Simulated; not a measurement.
Geometry relaxation, with input and output: WSi6 (part 1 of 2)

System: WSi6 (slab, 7 atoms in the cell).
Method: DFT PBEsol, scalar-relativistic, plane waves, PAW.

The structure derives from an entry of the Crystallography Open Database. The run did not end well. The input holds or restrains some coordinates. It belongs to a series of runs on one base structure; here: W over the place (1/6, 3/6) of the surface cell, its height relaxed.

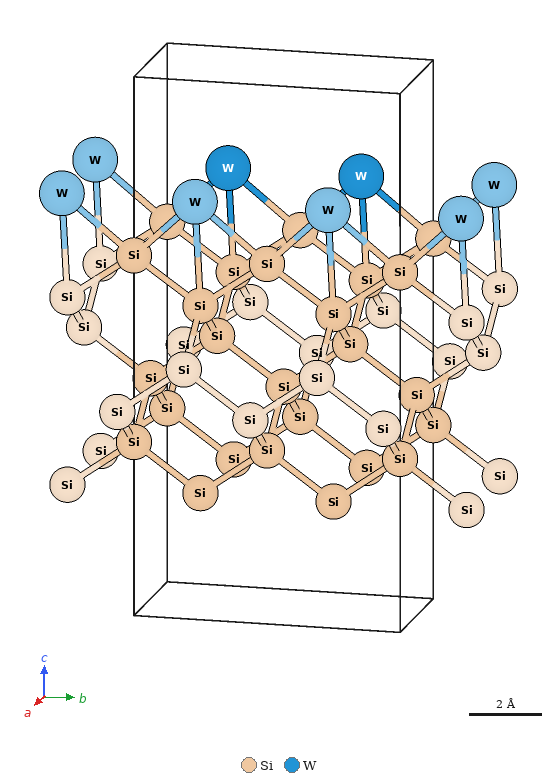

Figure 1. The input geometry (ball-and-stick view of the 1 × 2 repeat of the cell, with the vacuum cut short, seen slightly off an axis; neighbours outside the cell are drawn fainter). An atom can appear more than once, as a periodic image. Near neighbours in the periodic cell (some may lie outside the picture): Si has 2 Si at 2.35 Å; Si has 4 Si at 2.35 Å; Si has 4 Si at 2.34 to 2.35 Å and 1 W at 3.24 Å; Si has 2 Si at 2.34 Å and 2 W at 2.74 Å; W has 3 Si at 2.74 to 3.24 Å.

### The input
```yaml
crystal:
  lattice:
    - [3.8417168285, 0.0, 0.0]
    - [0.0, 3.8417168285, 0.0]
    - [0.0, 0.0, 25.7912600521]
  atoms:
    - { symbol: Si, position: [0.0, 0.5, 0.3295690084] }
    - { symbol: Si, position: [0.0, 0.0, 0.3822322752] }
    - { symbol: Si, position: [0.5, 0.0, 0.4348955421] }
    - { symbol: Si, position: [0.5, 0.5, 0.4872505114] }
    - { symbol: Si, position: [0.0, 0.5, 0.5400001596] }
    - { symbol: Si, position: [0.0, 0.0, 0.5916358883] }
    - { symbol: W, position: [0.1666666667, 0.5, 0.6629778854], spin: 4.0 }
basis:
  ecutwfc: 420
kpoints:
  mp_grid: { grid: [8, 8, 1] }
hamiltonian:
  xc: pbesol
scf:
  occupations: { method: gaussian, width: 0.05 }
output:
  forces: true
  eigenvalues: true
  populations: true
  write_density: true
  write_potential: true
  elf: true
  volumetric_format: npy
magnetization:
  spin_polarized: true
relax:
  adjacent_minimum: "off"
  f_tol: 0.02
  max_steps: 25
  constraints: [{ sites: [0, 1, 2, 3, 4, 5] }, { site: 6, fix: xy }]
efield:
  axis: 3
  dipole_correction: true
  ramp_width: 0.04
```

Launched with:
```bash
dft run input.yaml --threads 1 --pin off --max-ram 2560MiB --backend cpu --events-out ev --progress --plain --runs-dir out
```

### The program's output
```
Engine: dft, x86_64-unknown-linux-gnu
Pseudopotentials: kind: paw
Pseudopotential: Si, paw, valence charge 4, recommended cutoff 420 eV (normal), Si.paw
Pseudopotential: W, paw, valence charge 14, recommended cutoff 420 eV (normal), W.paw
Functional definition: PBEsol
  exchange = pbesol_x
  correlation = pbesol_c
Crystal: 7 atoms, lattice volume = 380.648 Å³
Basis set: ecut = 420 eV, 7511 PW (Γ), exchange–correlation on 54×54×360 points (8 copies of the dense FFT grid, shifted against one another)
Bands: 28, of which v1, the nominal top of the filled ones, is band 19 counted from 1 (18 counted from 0)
Symmetry: 2 space group operations
k-points: 25 of 64 (time reversal used)
Non-local potential: Si, projectors of the file, l = 0: 2, l = 1: 2, l = 2: 2
Non-local potential: W, projectors of the file, l = 0: 3, l = 1: 2, l = 2: 2, l = 3: 1
PAW form: soft (Blöchl's): semilocal exchange-correlation on the pseudo side does not see the compensation charge
PAW frozen core: Si, regenerated for the run's functional, and the local potential with it (the file was generated under x = pbe(κ = 0.804, μ = 0.2195149727645171), c = pbe(β = 0.06672455060314922))
PAW frozen core: W, regenerated for the run's functional, and the local potential with it (the file was generated under x = pbe(κ = 0.804, μ = 0.2195149727645171), c = pbe(β = 0.06672455060314922))
PAW one-centre angular grid: Si, 110 points (default); XC on 64 Gauss nodes
PAW one-centre angular grid: W, 590 points (default); XC on 64 Gauss nodes
Initial density: superposition of atomic densities (neutral atoms: chi_scale 0, normalization atom)
Starting moments: Σ|m| = 4 μB on 1 of 7 sites
Initial wavefunctions: pseudopotential atomic-orbital guess
Functional: x = pbesol(κ = 0.804, μ = 0.12345679012345678), c = pbesol(β = 0.046)
SCF iter   1: F=—  HF=-13977.456603 eV  |F-HF|=—  |Δ(HF+E_count)|=         —  Δρ=1.58e-2 (↑1.58e-2 ↓1.28e-2)  dr2=1.59e1  dr2_m=1.03e-1  M=3.812 μB ∫|m|=3.971 μB  β_m=1.00  ethr=3.10e-3  p=0.000 e·Å  D=7.52e-7 V/Å  ΔV_dip=-0.00 eV  dr2_dipole=6.05e0  V_vac-E_F(+/−)=6.04/6.04 eV  ⟨swp⟩=9.6  Hψ=9002  notcnv=0
Mixer restart at iter 1: flushing history
efield: sawtooth ramp at fractional position 0.9763 (placed from the atoms, in the widest stretch of the axis that holds none; the zero of the levels goes with the place), width 0.0400; the density the first Hamiltonian is built on has a dipole p = 0.000 e·Å; the dipole correction subtracts the counter field D = 7.52e-7 V/Å, which shifts the + side's vacuum level by -0.00 eV against the − side's; the planar-averaged density in the ramp window peaks in size at 9.9e-7 e/Å³
preconditioner: auto → LDOS  [metal: Δε(μ)=0.010 eV  Ē_g=6.650 eV  σ=0.050 eV  W_gap=0.11  n_scr=42 (ndim 8)  ℏωp=10.4 eV  f_vac=0.501  D(μ)=5.11/eV (n_scr^D=12)]
spin=Collinear: LDOS preconditioning applied to the charge; magnetization (m = ρ↑ − ρ↓) channel mixes plain (no charge-response kernel on spin).
SCF iter   2: F=—  HF=-13976.886713 eV  |F-HF|=—  |Δ(HF+E_count)|=   5.70e-1  Δρ=9.63e-3 (↑9.63e-3 ↓9.50e-3)  dr2=9.60e0  dr2_m=3.20e-3  M=3.692 μB ∫|m|=3.949 μB  β_m=0.55  ethr=3.10e-3  p=0.028 e·Å  D=1.32e-2 V/Å  ΔV_dip=-0.34 eV  dr2_dipole=3.72e0  V_vac-E_F(+/−)=5.64/5.98 eV  ⟨swp⟩=2.0  Hψ=2034  notcnv=0  defer=90
density mixer auto → msr1: a metal under ldos (density of states about μ 1.06 of a free-electron gas's, 42 screened modes)
SCF iter   3: F=—  HF=-13976.228874 eV  |F-HF|=—  |Δ(HF+E_count)|=   6.58e-1  Δρ=6.22e-3 (↑6.22e-3 ↓5.34e-3)  dr2=9.91e-2  dr2_m=1.08e-1  M=3.579 μB ∫|m|=3.991 μB  β_m=0.74  ethr=3.10e-3  p=0.107 e·Å  D=5.07e-2 V/Å  ΔV_dip=-1.31 eV  dr2_dipole=3.06e-2  V_vac-E_F(+/−)=4.37/5.67 eV  ⟨swp⟩=3.3  Hψ=2698  notcnv=0  defer=142
SCF iter   4: F=—  HF=-13976.341531 eV  |F-HF|=—  |Δ(HF+E_count)|=         —  Δρ=1.53e-3 (↑1.11e-3 ↓1.53e-3)  dr2=5.31e-2  dr2_m=5.03e-3  M=3.637 μB ∫|m|=3.983 μB  β_m=0.74  ethr=2.61e-4  p=0.092 e·Å  D=4.37e-2 V/Å  ΔV_dip=-1.13 eV  dr2_dipole=1.82e-2  V_vac-E_F(+/−)=4.50/5.63 eV  ⟨swp⟩=3.5  Hψ=3080  notcnv=0  defer=142
SCF iter   5: F=—  HF=-13976.359821 eV  |F-HF|=—  |Δ(HF+E_count)|=   1.83e-2  Δρ=5.29e-4 (↑4.59e-4 ↓5.29e-4)  dr2=8.53e-3  dr2_m=7.03e-4  M=3.651 μB ∫|m|=4.000 μB  β_m=0.87  ethr=1.40e-4  p=0.095 e·Å  D=4.51e-2 V/Å  ΔV_dip=-1.16 eV  dr2_dipole=3.66e-3  V_vac-E_F(+/−)=4.44/5.61 eV  ⟨swp⟩=1.8  Hψ=1685  notcnv=0  defer=142
SCF iter   6: F=—  HF=-13976.362306 eV  |F-HF|=—  |Δ(HF+E_count)|=   2.49e-3  Δρ=1.60e-4 (↑1.52e-4 ↓1.60e-4)  dr2=1.88e-3  dr2_m=5.35e-5  M=3.647 μB ∫|m|=4.010 μB  β_m=0.86  ethr=2.25e-5  p=0.098 e·Å  D=4.65e-2 V/Å  ΔV_dip=-1.20 eV  dr2_dipole=8.31e-4  V_vac-E_F(+/−)=4.39/5.59 eV  ⟨swp⟩=2.5  Hψ=1942  notcnv=0  defer=142
SCF iter   7: F=—  HF=-13976.362435 eV  |F-HF|=—  |Δ(HF+E_count)|=   1.29e-4  Δρ=7.54e-5 (↑7.54e-5 ↓7.41e-5)  dr2=4.34e-4  dr2_m=1.33e-5  M=3.645 μB ∫|m|=4.016 μB  β_m=0.84  ethr=4.94e-6  p=0.099 e·Å  D=4.69e-2 V/Å  ΔV_dip=-1.21 eV  dr2_dipole=1.88e-4  V_vac-E_F(+/−)=4.38/5.59 eV  ⟨swp⟩=1.5  Hψ=1601  notcnv=0  defer=142
SCF iter   8: F=—  HF=-13976.362458 eV  |F-HF|=—  |Δ(HF+E_count)|=   2.26e-5  Δρ=3.67e-5 (↑2.93e-5 ↓3.67e-5)  dr2=5.90e-5  dr2_m=2.74e-6  M=3.641 μB ∫|m|=4.021 μB  β_m=0.86  ethr=1.14e-6  p=0.100 e·Å  D=4.73e-2 V/Å  ΔV_dip=-1.22 eV  dr2_dipole=1.13e-5  V_vac-E_F(+/−)=4.37/5.59 eV  ⟨swp⟩=2.2  Hψ=1826  notcnv=0  defer=142
SCF iter   9: F=—  HF=-13976.362465 eV  |F-HF|=—  |Δ(HF+E_count)|=   6.93e-6  Δρ=2.05e-5 (↑2.05e-5 ↓1.52e-5)  dr2=3.62e-6  dr2_m=8.71e-7  M=3.639 μB ∫|m|=4.024 μB  β_m=0.89  ethr=2.63e-8  p=0.100 e·Å  D=4.74e-2 V/Å  ΔV_dip=-1.22 eV  dr2_dipole=2.88e-7  V_vac-E_F(+/−)=4.37/5.59 eV  ⟨swp⟩=21.3  Hψ=15044  notcnv=0
SCF iter  10: F=-13976.362465 eV  HF=-13976.362470 eV  |F-HF|=4.42e-6  |Δ(HF+E_count)|=   4.51e-6  Δρ=1.06e-5 (↑1.06e-5 ↓8.31e-6)  dr2=3.60e-6  dr2_m=2.23e-7  M=3.637 μB ∫|m|=4.026 μB  ethr=9.53e-9  p=0.100 e·Å  D=4.73e-2 V/Å  ΔV_dip=-1.22 eV  dr2_dipole=1.71e-6  V_vac-E_F(+/−)=4.37/5.59 eV  ⟨swp⟩=14.0  Hψ=12073  notcnv=0
SCF 1 converged in 10 iterations: F = -13976.362465 eV  dr2 = 3.60e-6
  greatest PAW one-centre occupation: 1.000 electrons in one spin orbital (limit 2), on the W atom at site 6 (counted from 0), in its partial waves of l = 0
relax step   1: F+E_penalty+E_count = -13976.36246512 eV  Δ(F+E_penalty+E_count) = +0.000e0 eV  max|allowed force component| = 2.185e0 eV/Å  Δτ_max = 0.0000 Å  (10 SCF iters, dr2 threshold 1.00e-5 eV, accepted)
Initial density: handed on by an earlier stage of this run
Starting moments: Σ|m| = 4 μB on 1 of 7 sites; this step starts from the density that it was given
Initial wavefunctions: those handed on with the density
iter 1 solved again at ethr=3.34e-4 eV; its pass at ethr=3.10e-3 eV (dr2=1.27e-1 eV) is discarded
SCF iter   1: F=—  HF=-13976.487199 eV  |F-HF|=—  |Δ(HF+E_count)|=         —  Δρ=1.13e-2 (↑1.13e-2 ↓1.08e-2)  dr2=8.10e-2  dr2_m=4.19e-1  M=3.426 μB ∫|m|=3.718 μB  β_m=1.00  ethr=3.34e-4  p=0.100 e·Å  D=4.73e-2 V/Å  ΔV_dip=-1.22 eV  dr2_dipole=9.93e-3  V_vac-E_F(+/−)=4.31/5.53 eV  ⟨swp⟩=1.9  Hψ=6287  notcnv=0  defer=126
efield: sawtooth ramp at fractional position 0.9763 (handed on by an earlier solve), width 0.0400; the density the first Hamiltonian is built on has a dipole p = 0.100 e·Å; the dipole correction subtracts the counter field D = 4.73e-2 V/Å, which shifts the + side's vacuum level by -1.22 eV against the − side's; the planar-averaged density in the ramp window peaks in size at 9.0e-7 e/Å³
preconditioner: auto → LDOS  [metal: Δε(μ)=0.009 eV  Ē_g=6.330 eV  σ=0.050 eV  W_gap=0.10  n_scr=42 (ndim 8)  ℏωp=10.4 eV  f_vac=0.514  D(μ)=6.08/eV (n_scr^D=24)]
spin=Collinear: LDOS preconditioning applied to the charge; magnetization (m = ρ↑ − ρ↓) channel mixes plain (no charge-response kernel on spin).
SCF iter   2: F=—  HF=-13976.776834 eV  |F-HF|=—  |Δ(HF+E_count)|=   2.90e-1  Δρ=1.90e-3 (↑1.90e-3 ↓1.35e-3)  dr2=4.13e-2  dr2_m=4.17e-3  M=3.320 μB ∫|m|=3.578 μB  β_m=0.32  ethr=2.13e-4  p=0.100 e·Å  D=4.75e-2 V/Å  ΔV_dip=-1.22 eV  dr2_dipole=7.56e-3  V_vac-E_F(+/−)=4.30/5.53 eV  ⟨swp⟩=3.8  Hψ=3034  notcnv=0  defer=135
density mixer auto → msr1: a metal under ldos (density of states about μ 1.20 of a free-electron gas's, 42 screened modes)
SCF iter   3: F=—  HF=-13976.771557 eV  |F-HF|=—  |Δ(HF+E_count)|=   5.28e-3  Δρ=8.35e-4 (↑8.22e-4 ↓8.35e-4)  dr2=1.51e-2  dr2_m=6.39e-4  M=3.339 μB ∫|m|=3.595 μB  β_m=0.48  ethr=1.09e-4  p=0.101 e·Å  D=4.78e-2 V/Å  ΔV_dip=-1.23 eV  dr2_dipole=4.92e-3  V_vac-E_F(+/−)=4.30/5.53 eV  ⟨swp⟩=2.1  Hψ=1835  notcnv=0  defer=135
SCF iter   4: F=—  HF=-13976.769432 eV  |F-HF|=—  |Δ(HF+E_count)|=   2.13e-3  Δρ=3.40e-4 (↑2.69e-4 ↓3.40e-4)  dr2=1.84e-3  dr2_m=2.02e-4  M=3.375 μB ∫|m|=3.633 μB  β_m=0.70  ethr=3.98e-5  p=0.100 e·Å  D=4.78e-2 V/Å  ΔV_dip=-1.23 eV  dr2_dipole=7.07e-4  V_vac-E_F(+/−)=4.30/5.54 eV  ⟨swp⟩=2.1  Hψ=1805  notcnv=0  defer=135
SCF iter   5: F=—  HF=-13976.770185 eV  |F-HF|=—  |Δ(HF+E_count)|=   7.53e-4  Δρ=1.04e-4 (↑1.04e-4 ↓9.08e-5)  dr2=2.64e-5  dr2_m=3.00e-5  M=3.385 μB ∫|m|=3.644 μB  β_m=0.85  ethr=4.83e-6  p=0.100 e·Å  D=4.74e-2 V/Å  ΔV_dip=-1.22 eV  dr2_dipole=9.68e-8  V_vac-E_F(+/−)=4.32/5.54 eV  ⟨swp⟩=2.2  Hψ=1898  notcnv=0  defer=136
SCF iter   6: F=-13976.770210 eV  HF=-13976.770223 eV  |F-HF|=1.22e-5  |Δ(HF+E_count)|=   3.80e-5  Δρ=2.34e-5 (↑2.34e-5 ↓2.12e-5)  dr2=1.60e-5  dr2_m=8.58e-7  M=3.387 μB ∫|m|=3.645 μB  ethr=6.95e-8  p=0.099 e·Å  D=4.72e-2 V/Å  ΔV_dip=-1.22 eV  dr2_dipole=1.36e-6  V_vac-E_F(+/−)=4.32/5.54 eV  ⟨swp⟩=19.6  Hψ=15300  notcnv=0
SCF 2 converged in 6 iterations: F = -13976.770210 eV  dr2 = 1.60e-5
relax step   2: F+E_penalty+E_count = -13976.77021044 eV  Δ(F+E_penalty+E_count) = -4.077e-1 eV  max|allowed force component| = 2.002e0 eV/Å  Δτ_max = 0.1950 Å  (6 SCF iters, dr2 threshold 1.00e-4 eV, accepted)
```

Time and hardware: the PBEsol relaxation behind this (7 atoms in its input) was stopped at its time limit after 6.1 min of wall time on one thread of Intel Xeon at 2.5 GHz (Skylake/Cascade Lake), with a peak memory of 0.83 GiB. The host was shared, so the time is rough. The program was a development build.
